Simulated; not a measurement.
Input

```
accuracy: low
crystal:
  lattice:
    - [0.0, 3.937, 3.937]
    - [3.937, 0.0, 3.937]
    - [3.937, 3.937, 0.0]
  atoms:
    - { symbol: Mg, position: [0.0, 0.0, 0.0] }
    - { symbol: O, position: [0.25, 0.25, 0.25] }
    - { symbol: Mg, position: [0.0, 0.0, 0.5] }
    - { symbol: O, position: [0.25, 0.25, 0.75] }
    - { symbol: Mg, position: [0.0, 0.5, 0.0] }
    - { symbol: O, position: [0.25, 0.75, 0.25] }
    - { symbol: Mg, position: [0.0, 0.5, 0.5] }
    - { symbol: O, position: [0.25, 0.75, 0.75] }
    - { symbol: Mg, position: [0.5, 0.0, 0.0] }
    - { symbol: O, position: [0.75, 0.25, 0.25] }
    - { symbol: Mg, position: [0.5, 0.0, 0.5] }
    - { symbol: O, position: [0.75, 0.25, 0.75] }
    - { symbol: Mg, position: [0.5, 0.5, 0.0] }
    - { symbol: O, position: [0.75, 0.75, 0.25] }
    - { symbol: Mg, position: [0.5, 0.5, 0.5] }
    - { symbol: O, position: [0.75, 0.75, 0.75] }
    - { symbol: C, position: [0.3798852, 0.3861179, 0.3643411], spin: 1.0 }
magnetization:
  spin_polarized: true
basis:
  ecutwfc: 420.0
kpoints:
  mp_grid: { grid: [2, 2, 2] }
hamiltonian:
  xc: pbesol
  pseudopotentials: { kind: paw, paw: { folder: soft_1 } }
scf:
  occupations: { method: fermi_dirac, width: 0.02 }
  lower_state_search: "off"
relax:
  f_tol: 0.08
  max_steps: 25
  adjacent_minimum: "off"
output:
  write_density: true
  write_potential: true
  elf: true
  volumetric_format: npy
```

Command:

```sh
dft run input.yaml --threads 1 --pin off --max-ram 3072MiB --backend cpu --events-out ev --progress --plain --runs-dir out
```

The fields are those of the run's last geometry, not of the input's.

PAW files of the earlier set (soft_1); spin-polarised.

Level of theory: DFT PBEsol, scalar-relativistic, plane waves, PAW.

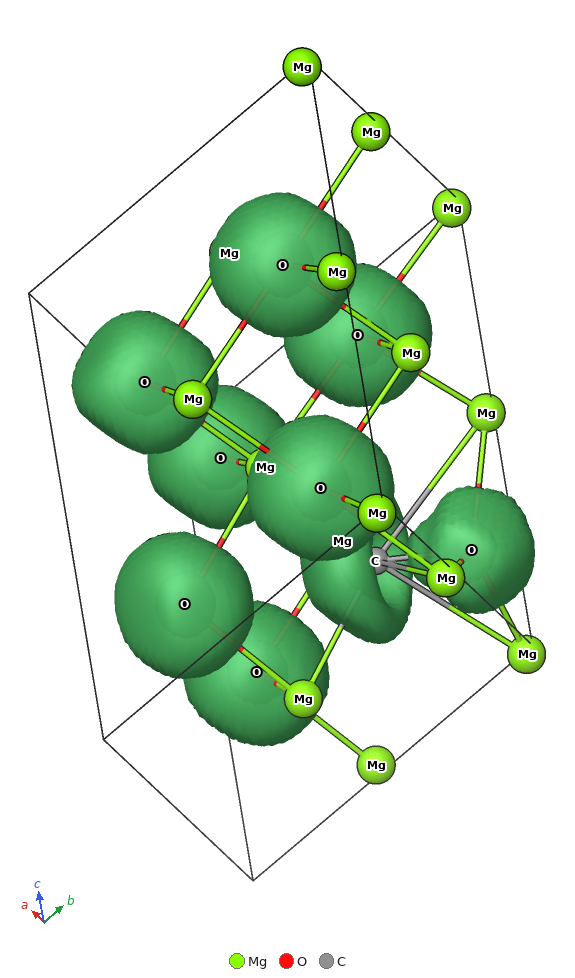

Mg₈CO₈ (cell with a defect). Isosurface of the electron localisation function at 0.7 (green), seen at an oblique angle. Only the valence region is drawn (cores and ρ < 0.01 e/Å³ removed). Sticks mark near contacts.

In a PAW calculation such maps are meaningful between the atoms, not at the nuclei.

**Identify the bonds, lone pairs and shells in this picture.**

At this value the surface marks out one region on O in which the atom's valence shell and bonds are merged, one region wrapped around C (its valence shell) and seven regions wrapped around O (the valence shell of each), counted in one cell of 17 atoms. Regions shared between cells count once. Profiles from the grid: C–O (1.24 Å): the ELF peaks at about 0.85 between the atoms. Mg–O (1.75 Å): the ELF peaks at about 0.85 in the valence shell of O, 0.6 Å from its nucleus, and is about 0.35 at the midpoint (a largely ionic contact).

Time and hardware: the PBEsol relaxation behind this (17 atoms in its input) took 2.2 min (wall time) on one thread of Arm Neoverse V2, with a peak memory of 0.47 GiB. The host was shared, so the time is rough. The program was a development build.
